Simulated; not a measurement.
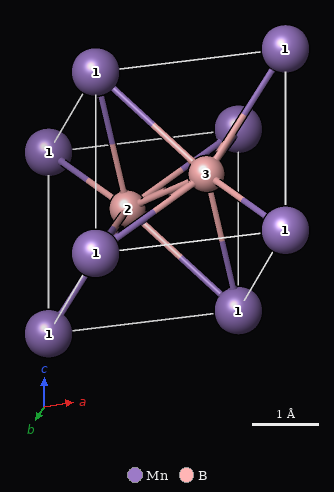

Fig. 1: The structure (ball-and-stick view of the cell of the calculation, seen at an oblique angle; atoms are numbered from 1 in the order of the input). Near neighbours in the crystal (not all of them lie inside the picture): Mn has 12 B at 2.31 Å; B has 3 B at 1.74 Å and 6 Mn at 2.31 Å.

**MnB₂: single-point calculation**

MnB₂ (P6/mmm, 3 atoms in the cell), computed with DFT PBE, scalar-relativistic, plane waves, PAW; levels and slopes on a dense k mesh at the converged density, spin-polarised.

The structure derives from an entry of the Crystallography Open Database. Figures and captions count atoms from 1; the log counts them from 0 in places.

## Log
```
Engine: dft, x86_64-unknown-linux-gnu
Pseudopotentials: kind: paw
Pseudopotential: Mn, paw, valence charge 15, recommended cutoff 420 eV (normal), Mn.paw
Pseudopotential: B, paw, valence charge 3, recommended cutoff 420 eV (normal), B.paw
Functional definition: PBE
  parameter kappa = 0.804
  parameter beta = 0.06672455060314922
  exchange = pbe_x(kappa = kappa, mu = beta*pi^2/3)
  correlation = pbe_c(beta = beta)
Crystal: 3 atoms, lattice volume = 23.782 Å³
Basis set: ecut = 420 eV, 443 PW (Γ), exchange–correlation on 48×48×48 points (8 copies of the dense FFT grid, shifted against one another)
Bands: 17, of which v1, the nominal top of the filled ones, is band 11 counted from 1 (10 counted from 0)
Symmetry: 24 space group operations
Space group: P6/mmm (ITA 191), of the structure as read, at distance tolerance 2.9e-5 Å
Magnetic group: BNS 191.233 (UNI 1463), of the structure as read, at distance tolerance 2.9e-5 Å
k-points: 296 of 4536
Non-local potential: Mn, projectors of the file, l = 0: 3, l = 1: 2, l = 2: 3, l = 3: 1
Non-local potential: B, projectors of the file, l = 0: 2, l = 1: 2, l = 2: 1
PAW form: soft (Blöchl's): semilocal exchange-correlation on the pseudo side does not see the compensation charge
PAW one-centre angular grid: Mn, 590 points (default); XC on 64 Gauss nodes
PAW one-centre angular grid: B, 110 points (default); XC on 64 Gauss nodes
Initial density: superposition of atomic densities (chi_scale 0.1, normalization cell)
Starting moments: Σ|m| = 4 μB on 1 of 3 sites
Initial wavefunctions: pseudopotential atomic-orbital guess
Functional: x = pbe(κ = 0.804, μ = 0.2195149727645171), c = pbe(β = 0.06672455060314922)
SCF iter   1: F=—  HF=-4213.657491 eV  |F-HF|=—  |Δ(HF+E_count)|=         —  Δρ=1.73e-1 (↑1.73e-1 ↓5.30e-2)  dr2=7.74e0  dr2_m=2.18e0  M=2.436 μB ∫|m|=2.524 μB  β_m=0.30  ethr=3.10e-3  ⟨swp⟩=4.1  Hψ=41725  notcnv=0
Mixer restart at iter 1: flushing history
preconditioner: auto → none  [metal: Δε(μ)=0.001 eV  Ē_g=10.876 eV  σ=0.050 eV  W_gap=0.01  n_scr=8 (ndim 8)  ℏωp=27.5 eV  f_vac=0.000  D(μ)=1.56/eV (n_scr^D=20)  sad-step TF]
SCF iter   2: F=—  HF=-4211.165562 eV  |F-HF|=—  |Δ(HF+E_count)|=    2.49e0  Δρ=6.89e-2 (↑6.89e-2 ↓4.03e-2)  dr2=1.64e0  dr2_m=4.55e-1  M=2.652 μB ∫|m|=2.775 μB  β_m=0.40  ethr=3.10e-3  ⟨swp⟩=3.4  Hψ=23707  notcnv=0  defer=945
SCF iter   3: F=—  HF=-4210.779150 eV  |F-HF|=—  |Δ(HF+E_count)|=   3.86e-1  Δρ=4.45e-2 (↑2.93e-2 ↓4.45e-2)  dr2=6.54e-2  dr2_m=2.76e-1  M=2.416 μB ∫|m|=2.570 μB  β_m=0.55  ethr=3.10e-3  ⟨swp⟩=2.1  Hψ=17349  notcnv=0  defer=986
SCF iter   4: F=—  HF=-4211.312624 eV  |F-HF|=—  |Δ(HF+E_count)|=   5.33e-1  Δρ=4.43e-2 (↑4.43e-2 ↓3.55e-2)  dr2=1.49e-2  dr2_m=3.46e-1  M=2.117 μB ∫|m|=2.275 μB  β_m=0.71  ethr=3.12e-4  ⟨swp⟩=3.0  Hψ=22676  notcnv=0  defer=955
SCF iter   5: F=—  HF=-4211.485181 eV  |F-HF|=—  |Δ(HF+E_count)|=   1.73e-1  Δρ=1.30e-2 (↑3.08e-3 ↓1.30e-2)  dr2=2.11e-2  dr2_m=1.29e-2  M=1.955 μB ∫|m|=2.095 μB  β_m=0.84  ethr=7.09e-5  ⟨swp⟩=2.1  Hψ=22391  notcnv=0  defer=927
SCF iter   6: F=—  HF=-4211.480918 eV  |F-HF|=—  |Δ(HF+E_count)|=   4.26e-3  Δρ=1.17e-2 (↑2.83e-3 ↓1.17e-2)  dr2=3.68e-2  dr2_m=7.78e-3  M=1.907 μB ∫|m|=2.021 μB  β_m=0.77  ethr=7.09e-5  ⟨swp⟩=2.8  Hψ=20522  notcnv=0  defer=927
SCF iter   7: F=—  HF=-4211.483600 eV  |F-HF|=—  |Δ(HF+E_count)|=   2.68e-3  Δρ=2.88e-3 (↑8.18e-4 ↓2.88e-3)  dr2=2.29e-3  dr2_m=4.51e-4  M=1.922 μB ∫|m|=2.041 μB  β_m=0.84  ethr=7.09e-5  ⟨swp⟩=2.2  Hψ=17825  notcnv=0  defer=933
SCF iter   8: F=—  HF=-4211.484335 eV  |F-HF|=—  |Δ(HF+E_count)|=   7.35e-4  Δρ=3.61e-4 (↑3.61e-4 ↓2.73e-4)  dr2=8.17e-5  dr2_m=1.52e-6  M=1.928 μB ∫|m|=2.048 μB  β_m=0.83  ethr=1.09e-5  ⟨swp⟩=2.3  Hψ=15719  notcnv=0  defer=937
SCF iter   9: F=—  HF=-4211.484393 eV  |F-HF|=—  |Δ(HF+E_count)|=   5.77e-5  Δρ=2.84e-4 (↑2.84e-4 ↓1.27e-4)  dr2=5.23e-6  dr2_m=9.02e-6  M=1.929 μB ∫|m|=2.049 μB  β_m=0.91  ethr=3.89e-7  ⟨swp⟩=2.3  Hψ=14311  notcnv=0  defer=936
SCF iter  10: F=—  HF=-4211.484395 eV  |F-HF|=—  |Δ(HF+E_count)|=   1.73e-6  Δρ=1.29e-4 (↑1.29e-4 ↓5.87e-5)  dr2=1.11e-6  dr2_m=1.89e-6  M=1.929 μB ∫|m|=2.049 μB  β_m=0.96  ethr=2.49e-8  ⟨swp⟩=2.4  Hψ=13660  notcnv=0  defer=936
SCF iter  11: F=—  HF=-4211.484394 eV  |F-HF|=—  |Δ(HF+E_count)|=   2.39e-7  Δρ=2.29e-5 (↑4.45e-6 ↓2.29e-5)  dr2=1.50e-7  dr2_m=2.90e-8  M=1.929 μB ∫|m|=2.048 μB  β_m=0.98  ethr=5.31e-9  ⟨swp⟩=2.0  Hψ=12697  notcnv=0  defer=936
SCF iter  12: F=—  HF=-4211.484394 eV  |F-HF|=—  |Δ(HF+E_count)|=   1.17e-8  Δρ=2.02e-6 (↑1.59e-6 ↓2.02e-6)  dr2=2.40e-9  dr2_m=3.03e-11  M=1.929 μB ∫|m|=2.048 μB  β_m=0.89  ethr=7.16e-10  ⟨swp⟩=1.9  Hψ=12233  notcnv=0  defer=936
SCF iter  13: F=—  HF=-4211.484394 eV  |F-HF|=—  |Δ(HF+E_count)|=  3.29e-10  Δρ=2.87e-7 (↑2.87e-7 ↓1.03e-7)  dr2=9.05e-12  dr2_m=6.73e-12  M=1.929 μB ∫|m|=2.048 μB  β_m=0.95  ethr=1.14e-11  ⟨swp⟩=2.7  Hψ=15645  notcnv=0  defer=936
SCF iter  14: F=-4211.484394 eV  HF=-4211.484394 eV  |F-HF|=7.28e-12  |Δ(HF+E_count)|=  3.64e-12  Δρ=1.09e-7 (↑5.00e-8 ↓1.09e-7)  dr2=6.48e-12  dr2_m=2.81e-13  M=1.929 μB ∫|m|=2.048 μB  ethr=1.00e-12  ⟨swp⟩=8.3  Hψ=47531  notcnv=0
SCF 1 converged in 14 iterations: F = -4211.484394 eV  dr2 = 6.48e-12
  greatest PAW one-centre occupation: 1.001 electrons in one spin orbital (limit 2), on the Mn atom at site 0 (counted from 0), in its partial waves of l = 1
```

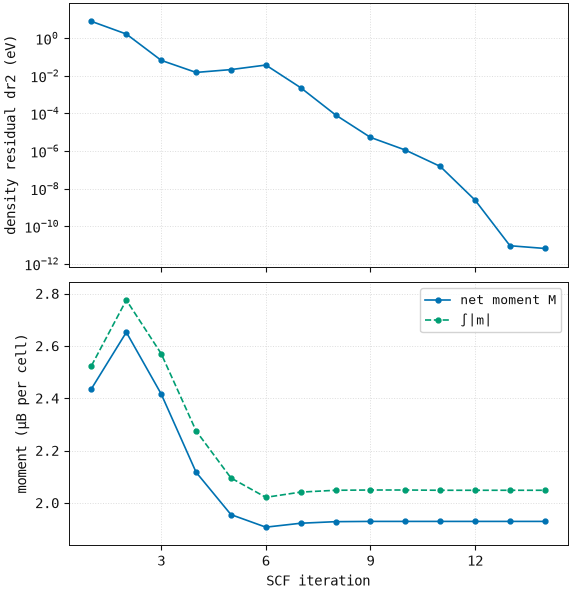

Fig. 2: Convergence of the self-consistent field: density residual dr2 and magnetic moment against the SCF iteration. The residual falls almost steadily, with no more than small rises. The net moment goes from 2.4 to 1.9 μB per cell.

```
NSCF: frozen V_eff on 1183 k-points
SCF converged after 14 iterations
Magnetization: 1.9290 μB (11.4645 up, 9.5355 down)
Absolute magnetization: 2.0500 μB (∫|ρ↑−ρ↓|, with the PAW one-centre terms)
Spin contamination: 0.0377 ħ² per cell (⟨S²⟩ above its minimum at these occupations)
Per-site moments (μB) at R_I (Å): [(1.870826016404238, 0.9514237684816581), (-0.007581712814410431, 0.7161380571372234), (-0.007581712814410416, 0.7161380571372234)]
Free energy (F): -4211.484394 eV
Harris-Foulkes:  -4211.484394 eV  (|F-HF|=7.28e-12)
Internal energy: -4211.483185 eV  (E = F + TS)
E sigma→0 (E₀):  -4211.483790 eV
Entropy (-TS):   -0.001210 eV (-0.403 meV/atom)
Fermi energy:    16.063412 eV
--- Per-component energies (eV) ---
  E_band       = -179.338844
  E_kinetic    = 406.888640
  E_local      = -2017.742888  (includes V_loc(G=0)·N_el)
  E_nonlocal   = 263.973401
  E_hartree    = 848.484384
  E_xc         = -179.537765
  E_vxc        = -224.000706  (∫ρ·V_xc dr)
  E_paw        = -1458.021898  (= ΣΔE_a)
  E_vpaw       = -305.426184  (= ΣTr[D̂ρ^β])
  E_aug_tail   = -0.000014  (compensation charges beyond the density's cutoff)
  E_ewald      = -2075.527045
  E_smearing   = -0.001210  (= −TS)
  E_closure    = 0.000000  (closes the sum)
  Σ components = -4211.484394   (vs F -4211.484394, Δ=0.00e0)
--- Forces (eV/Å), atoms counted from 1 ---
  atom   1  Mn     0.00000000    -0.00000000     0.00000000
  atom   2  B      0.00000000    -0.00000000     0.00000000
  atom   3  B     -0.00000000     0.00000000     0.00000000
  max |Σ_I F_I| component: 1.11e-16 eV/Å
--- Stress (GPa, compression-positive) ---
       -9.087713      -0.000000       0.000000
       -0.000000      -9.087713       0.000000
        0.000000       0.000000     -13.750712
  P = ⅓ Tr σ = -10.6420 GPa (-106.420 kbar)
--- Band table (eV; the first three rows and the last of 592) ---
  k-point 0 ↑: bands = ["-64.5966", "-33.4175", "-33.2891", "-33.2891", "1.3148", "11.8489", "11.8489", "11.8910", "13.5151", "14.6766", "14.6766", "17.4763", "17.4763", "20.8883", "20.8883", "22.9701", "23.3851"]
  k-point 1 ↑: bands = ["-64.5964", "-33.4205", "-33.2888", "-33.2888", "1.3853", "11.6116", "11.9007", "11.9007", "13.5763", "14.5890", "14.5890", "17.3934", "17.3934", "21.0648", "21.0648", "22.9454", "23.7576"]
  k-point 2 ↑: bands = ["-64.5958", "-33.4287", "-33.2881", "-33.2881", "1.5935", "10.8968", "12.0545", "12.0545", "13.7221", "14.3620", "14.3620", "17.1534", "17.1534", "21.5531", "21.5531", "22.8778", "24.7811"]
  k-point 295 ↓: bands = ["-62.4295", "-31.4758", "-31.1850", "-31.1850", "7.1249", "7.1249", "9.3333", "11.8764", "11.8764", "17.2822", "18.1860", "18.1860", "18.5106", "18.5106", "20.9845", "27.4712", "27.4712"]
--- Löwdin populations: 3 sites ---
  site symbol       q [e]    m [muB]
     0     Mn     14.1241     1.9816
     1      B      3.4071    -0.0233
     2      B      3.4071    -0.0233
  spilling = 0.002944 (of n_electrons = 21.000000)
--- Fermi surface from the table of eigenstates, both spin states counted (twice the sheets' area in a run without spin) ---
  How far the three rows differ hints at the mesh's error and does not bound it.
  reading                E - E_F (eV)   area (Å⁻²)  resistivity times mean free path along x, y, z (Ω·m²), under one mean free path over the surface
  by tetrahedra               -0.0029       31.470  1.3406e-15  1.3406e-15  6.2646e-16
  by the states' slopes       -0.0041       31.799  1.3054e-15  1.3054e-15  6.2959e-16
  on every second point       -0.0007       31.228  1.3512e-15  1.3512e-15  6.3123e-16
```

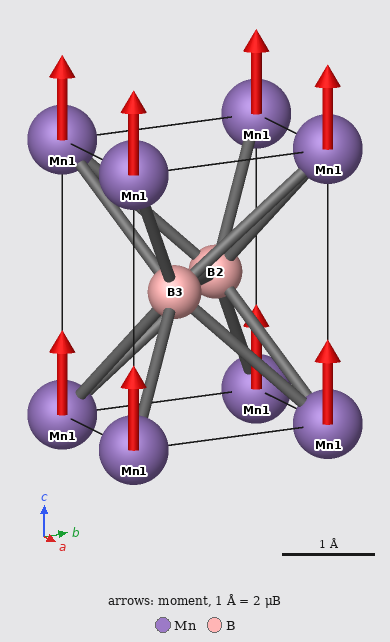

Fig. 3: Magnetic moments of the sites as red arrows (ball-and-stick view of the cell of the calculation, seen slightly off an axis; atoms are numbered from 1 in the order of the input); small moments hardly show. The run is collinear, so the axis drawn is arbitrary. Site moments: Mn1 (1.87 μB). They are counted near the atoms and needn't add up to the moment of the cell.

This output came from the following input.

## Input file
```yaml
crystal:
  lattice:
    - [3.007, 0.0, 0.0]
    - [-1.5035, 2.60413839, 0.0]
    - [0.0, 0.0, 3.037]
  atoms:
    - { symbol: Mn, position: [0.0, 0.0, 0.0], spin: 4.0 }
    - { symbol: B, position: [0.33333333, 0.66666667, 0.5] }
    - { symbol: B, position: [0.66666667, 0.33333333, 0.5] }
basis:
  ecutwfc: 420
kpoints:
  mp_grid: { grid: [18, 18, 14] }
hamiltonian:
  xc: pbe
scf:
  occupations: { method: gaussian, width: 0.05 }
output:
  forces: true
  eigenvalues: true
  eigenstates:
    nscf_kmesh: { grid: [30, 30, 24] }
    top_band: c6
    de_dk: true
    localisation: true
  stress: true
  populations: true
checkpoint:
  write: ck
  compress: false
  write_wavefunctions: false
  write_every: 100000
magnetization:
  spin_polarized: true
```

Run as:
```bash
dft run input.yaml --threads 1 --pin off --max-ram 3072MiB --backend cpu --events-out ev --progress --plain --runs-dir out
```

## Key numbers

| quantity | value |
| --- | --- |
| outcome | converged |
| space group (tolerance 0.01 Å) | P6/mmm (191) |
| electrons treated | 21 |
| free energy | −4211.4844 eV |
| Fermi energy | 16.063 eV |
| net moment of the cell | 1.93 μB |
| integrated absolute moment | 2.05 μB |
| pressure | −10.64 GPa |
| largest force (length of the vector) | under 0.001 eV/Å |
| hardware | 1 thread of Intel Xeon (Sapphire Rapids), 128 GiB of memory available, shared host |
| wall time | 43 s |
| peak memory | 0.79 GiB |

## Remarks

The cell is under a tension of 10.6 GPa at this level, so it is not at its equilibrium volume.
